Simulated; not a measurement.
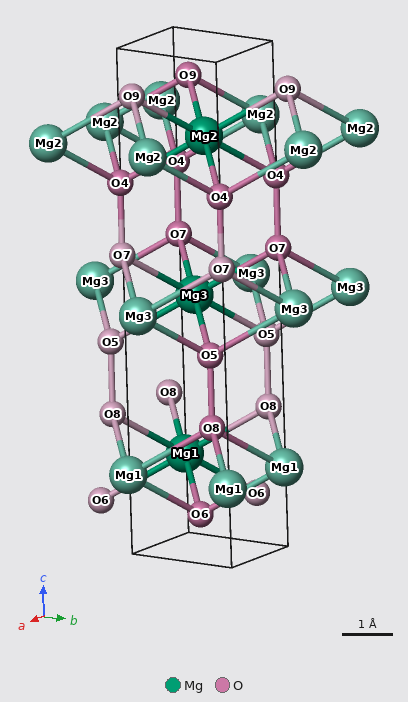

Figure 1. The input geometry of run A (ball-and-stick view of the cell of the calculation, set on other vectors, seen slightly off an axis; neighbours outside the cell are drawn fainter; atoms are numbered from 1 in the order of the input). An atom can appear more than once, as a periodic image.

## Two runs on MgO2

System: MgO2 (P-1, 9 atoms in the cell).
Method of run A: DFT PBEsol, scalar-relativistic, plane waves, PAW, PAW set soft_1, no spin polarisation.

The structure derives from a Materials Project entry. Text and figures count atoms from 1; the logs count them from 0 in places.

**Input, run A**
```yaml
crystal:
  lattice:
    - [-1.5839843869, -2.7435414365, 0.0]
    - [1.5839843869, -2.7435414365, 0.0]
    - [0.1759982652, -0.9145138122, 10.370636489]
  atoms:
    - { symbol: Mg, position: [0.9074111111, 0.8148222222, 0.8333] }
    - { symbol: Mg, position: [0.3148185185, 0.2963037037, 0.1666333333] }
    - { symbol: Mg, position: [0.6111148148, 0.555562963, 0.4999666667] }
    - { symbol: O, position: [0.9708351069, 0.9416702139, 0.2624840376] }
    - { symbol: O, position: [0.2671314032, 0.2009294731, 0.5958173709] }
    - { symbol: O, position: [0.5634276995, 0.4601887324, 0.9291507043] }
    - { symbol: O, position: [0.9550982264, 0.9101964528, 0.4041159624] }
    - { symbol: O, position: [0.2513945227, 0.1694557121, 0.7374492957] }
    - { symbol: O, position: [0.6588019301, 0.6509371935, 0.0707826291] }
basis:
  ecutwfc: 520.0
kpoints:
  mp_grid: { grid: [10, 10, 3] }
hamiltonian:
  xc: pbesol
  pseudopotentials: { kind: paw, paw: { folder: soft_1 } }
scf:
  occupations: { method: gaussian, width: 0.05 }
output:
  forces: true
  stress: true
  eigenvalues: true
```

Launched with:
```bash
dft run input.yaml --threads 2 --pin off --max-ram 4096MiB --backend cpu --events-out ev --progress --plain --runs-dir out
```

Hardware: 2 threads of Arm Neoverse N1, 98 GiB of memory available, shared host.

**Output, shortened to warnings, some set-up lines, iterations and results (run A)**
```
Warning: [file] the record states the generating functional pbe (its physics header spells it `PBE`), which answers neither for hamiltonian.xc's functional nor for the pbesol family's — results may be inconsistent (PPs are generated against a specific XC)
Warning: [file] the record states the generating functional pbe (its physics header spells it `PBE`), which answers neither for hamiltonian.xc's functional nor for the pbesol family's — results may be inconsistent (PPs are generated against a specific XC)
Basis set: ecut = 520 eV, 2415 PW (Γ), exchange–correlation on 48×48×160 points (8 copies of the dense FFT grid, shifted against one another)
Symmetry: 2 space group operations
k-points: 152 of 300
Initial density: superposition of atomic densities (chi_scale 0.1, normalization cell, long waves kept (reshape's long-wave potential 0.01 eV rms))
[...]
SCF iter   1: F=—  HF=-9103.990777 eV  |F-HF|=—  |Δ(HF+E_count)|=         —  Δρ=1.36e-1  dr2=1.00e1  ethr=3.10e-3  ⟨swp⟩=6.0  Hψ=28046  notcnv=0  defer=11
SCF iter   2: F=—  HF=-9101.022265 eV  |F-HF|=—  |Δ(HF+E_count)|=    2.97e0  Δρ=6.66e-2  dr2=2.55e0  ethr=3.10e-3  ⟨swp⟩=3.0  Hψ=13752  notcnv=0  defer=477
SCF iter   3: F=—  HF=-9100.195245 eV  |F-HF|=—  |Δ(HF+E_count)|=   8.27e-1  Δρ=9.59e-3  dr2=1.07e-1  ethr=3.10e-3  ⟨swp⟩=3.1  Hψ=10582  notcnv=0  defer=477
SCF iter   4: F=—  HF=-9100.175716 eV  |F-HF|=—  |Δ(HF+E_count)|=   1.95e-2  Δρ=2.54e-3  dr2=8.30e-3  ethr=1.62e-4  ⟨swp⟩=3.0  Hψ=10665  notcnv=0  defer=499
SCF iter   5: F=—  HF=-9100.176872 eV  |F-HF|=—  |Δ(HF+E_count)|=   1.16e-3  Δρ=6.89e-4  dr2=3.32e-4  ethr=1.26e-5  ⟨swp⟩=2.0  Hψ=8767  notcnv=0  defer=347
SCF iter   6: F=—  HF=-9100.177114 eV  |F-HF|=—  |Δ(HF+E_count)|=   2.42e-4  Δρ=1.53e-4  dr2=1.59e-5  ethr=5.03e-7  ⟨swp⟩=2.0  Hψ=9998  notcnv=0  defer=347
SCF iter   7: F=—  HF=-9100.177146 eV  |F-HF|=—  |Δ(HF+E_count)|=   3.12e-5  Δρ=4.00e-5  dr2=1.49e-6  ethr=2.41e-8  ⟨swp⟩=2.0  Hψ=10887  notcnv=0  defer=347
SCF iter   8: F=-9100.177147 eV  HF=-9100.177147 eV  |F-HF|=5.31e-10  |Δ(HF+E_count)|=   8.34e-7  Δρ=8.13e-6  dr2=5.48e-8  ethr=1.52e-10  ⟨swp⟩=9.7  Hψ=32134  notcnv=0
SCF 1 converged in 8 iterations: F = -9100.177147 eV  dr2 = 5.48e-8
SCF converged after 8 iterations
Free energy (F): -9100.177147 eV
Harris-Foulkes:  -9100.177147 eV  (|F-HF|=5.31e-10)
Internal energy: -9100.177147 eV  (E = F + TS)
E sigma→0 (E₀):  -9100.177147 eV
Fermi energy:    6.975653 eV
--- Per-component energies (eV) ---
  E_band       = -1042.587233
  E_kinetic    = 1217.466549
  E_local      = -6554.695352  (includes V_loc(G=0)·N_el)
  E_nonlocal   = 902.769501
  E_hartree    = 2208.654367
  E_xc         = -503.335248
  E_vxc        = -646.870492  (∫ρ·V_xc dr)
  E_paw        = -1805.919382  (= ΣΔE_a)
  E_vpaw       = -378.566551  (= ΣTr[D̂ρ^β])
  E_aug_tail   = 0.001137  (compensation charges beyond the density's cutoff)
  E_ewald      = -4565.507034
  E_core_change = 0.388314  (= ΣΔE_core)
  E_smearing   = -0.000000  (= −TS)
  E_closure    = -0.000000  (closes the sum)
  Σ components = -9100.177147   (vs F -9100.177147, Δ=0.00e0)
--- Forces (eV/Å), atoms counted from 1 ---
  atom   1  Mg    -0.05766389     0.06773689     0.74391952
  atom   2  Mg     0.05766389    -0.06773689    -0.74391952
  atom   3  Mg     0.00000000     0.00000000     0.00000000
  atom   4  O     -0.01260321     0.07375883     0.15861853
  atom   5  O      0.00849691    -0.11884076     0.05946694
  atom   6  O      0.59909492    -2.04075278     1.59349024
  atom   7  O     -0.00849691     0.11884076    -0.05946694
  atom   8  O      0.01260321    -0.07375883    -0.15861853
  atom   9  O     -0.59909492     2.04075278    -1.59349024
  max |Σ_I F_I| component: 2.22e-16 eV/Å
--- Stress (GPa, compression-positive) ---
        4.341550      -0.063327      -1.486102
       -0.063327      -3.631206       7.620040
       -1.486101       7.620040      -8.196964
  P = ⅓ Tr σ = -2.4955 GPa (-24.955 kbar)
```

For run B the input was changed thus:
```diff
-  mp_grid: { grid: [10, 10, 3] }
+  mp_grid: { grid: [15, 15, 4] }
+  dispersion: d3bj
```

Predict how the results change.

The total energies belong to different models, so their difference says nothing on which is more stable or more accurate. The gap on the mesh goes from 1.20 to 1.17 eV. The pressure goes from −2.50 to −4.92 GPa. The number of SCF iterations is the same. The irreducible k-points go from 152 to 451. On the same kind of shared host run B took about 3 times as long.

**Output, shortened to warnings, some set-up lines, iterations and results (run B)**
```
Warning: [file] the record states the generating functional pbe (its physics header spells it `PBE`), which answers neither for hamiltonian.xc's functional nor for the pbesol family's — results may be inconsistent (PPs are generated against a specific XC)
Warning: [file] the record states the generating functional pbe (its physics header spells it `PBE`), which answers neither for hamiltonian.xc's functional nor for the pbesol family's — results may be inconsistent (PPs are generated against a specific XC)
Basis set: ecut = 520 eV, 2415 PW (Γ), exchange–correlation on 48×48×160 points (8 copies of the dense FFT grid, shifted against one another)
Symmetry: 2 space group operations
k-points: 451 of 900
Initial density: superposition of atomic densities (chi_scale 0.1, normalization cell, long waves kept (reshape's long-wave potential 0.01 eV rms))
[...]
SCF iter   1: F=—  HF=-9105.322322 eV  |F-HF|=—  |Δ(HF+E_count)|=         —  Δρ=1.36e-1  dr2=1.00e1  ethr=3.10e-3  ⟨swp⟩=6.0  Hψ=83012  notcnv=0  defer=34
SCF iter   2: F=—  HF=-9102.353871 eV  |F-HF|=—  |Δ(HF+E_count)|=    2.97e0  Δρ=6.66e-2  dr2=2.55e0  ethr=3.10e-3  ⟨swp⟩=3.0  Hψ=40821  notcnv=0  defer=1409
SCF iter   3: F=—  HF=-9101.526811 eV  |F-HF|=—  |Δ(HF+E_count)|=   8.27e-1  Δρ=9.59e-3  dr2=1.07e-1  ethr=3.10e-3  ⟨swp⟩=3.1  Hψ=31481  notcnv=0  defer=1409
SCF iter   4: F=—  HF=-9101.507287 eV  |F-HF|=—  |Δ(HF+E_count)|=   1.95e-2  Δρ=2.54e-3  dr2=8.31e-3  ethr=1.62e-4  ⟨swp⟩=3.0  Hψ=31958  notcnv=0  defer=1464
SCF iter   5: F=—  HF=-9101.508441 eV  |F-HF|=—  |Δ(HF+E_count)|=   1.15e-3  Δρ=6.90e-4  dr2=3.33e-4  ethr=1.26e-5  ⟨swp⟩=2.1  Hψ=26200  notcnv=0  defer=1013
SCF iter   6: F=—  HF=-9101.508683 eV  |F-HF|=—  |Δ(HF+E_count)|=   2.42e-4  Δρ=1.54e-4  dr2=1.60e-5  ethr=5.04e-7  ⟨swp⟩=2.0  Hψ=29832  notcnv=0  defer=1013
SCF iter   7: F=—  HF=-9101.508714 eV  |F-HF|=—  |Δ(HF+E_count)|=   3.15e-5  Δρ=4.01e-5  dr2=1.50e-6  ethr=2.43e-8  ⟨swp⟩=2.0  Hψ=32325  notcnv=0  defer=1013
SCF iter   8: F=-9101.508715 eV  HF=-9101.508715 eV  |F-HF|=5.58e-10  |Δ(HF+E_count)|=   8.51e-7  Δρ=8.12e-6  dr2=5.49e-8  ethr=1.52e-10  ⟨swp⟩=9.6  Hψ=95711  notcnv=0
SCF 1 converged in 8 iterations: F = -9101.508715 eV  dr2 = 5.49e-8
SCF converged after 8 iterations
Free energy (F): -9101.508715 eV
Harris-Foulkes:  -9101.508715 eV  (|F-HF|=5.58e-10)
Internal energy: -9101.508715 eV  (E = F + TS)
E sigma→0 (E₀):  -9101.508715 eV
Fermi energy:    6.966523 eV
--- Per-component energies (eV) ---
  E_band       = -1042.587187
  E_kinetic    = 1217.466573
  E_local      = -6554.695313  (includes V_loc(G=0)·N_el)
  E_nonlocal   = 902.769473
  E_hartree    = 2208.654338
  E_xc         = -503.335253
  E_vxc        = -646.870498  (∫ρ·V_xc dr)
  E_paw        = -1805.919384  (= ΣΔE_a)
  E_vpaw       = -378.566549  (= ΣTr[D̂ρ^β])
  E_aug_tail   = 0.001137  (compensation charges beyond the density's cutoff)
  E_ewald      = -4565.507034
  E_disp       = -1.331567  (pairwise vdW)
  E_core_change = 0.388314  (= ΣΔE_core)
  E_smearing   = -0.000000  (= −TS)
  E_closure    = 0.000000  (closes the sum)
  Σ components = -9101.508715   (vs F -9101.508715, Δ=0.00e0)
--- Forces (eV/Å), atoms counted from 1 ---
  atom   1  Mg    -0.05769845     0.06826930     0.74378858
  atom   2  Mg     0.05769845    -0.06826930    -0.74378858
  atom   3  Mg     0.00000000     0.00000000     0.00000000
  atom   4  O     -0.01261050     0.07371666     0.15710409
  atom   5  O      0.00849691    -0.11884148     0.05798046
  atom   6  O      0.59927828    -2.04066942     1.59197915
  atom   7  O     -0.00849691     0.11884148    -0.05798046
  atom   8  O      0.01261050    -0.07371666    -0.15710409
  atom   9  O     -0.59927828     2.04066942    -1.59197915
  max |Σ_I F_I| component: 1.11e-16 eV/Å
--- Stress (GPa, compression-positive) ---
        1.889898      -0.064441      -1.486459
       -0.064441      -6.083683       7.616144
       -1.486458       7.616144     -10.557365
  P = ⅓ Tr σ = -4.9171 GPa (-49.171 kbar)
```

**The two runs side by side**

```csv
quantity,run A,run B
outcome,converged,converged
free energy per atom (eV),−1011.1308,−1011.2787
gap on the mesh (eV),1.20,1.17
pressure (GPa),−2.50,−4.92
largest force (eV/Å),2.658,2.657
SCF iterations,8,8
irreducible k-points,152,451
plane waves at Γ,2415,2415
wall time (shared host),41 s,2 min
```

For both runs: Warnings: the PAW datasets were made with another functional.
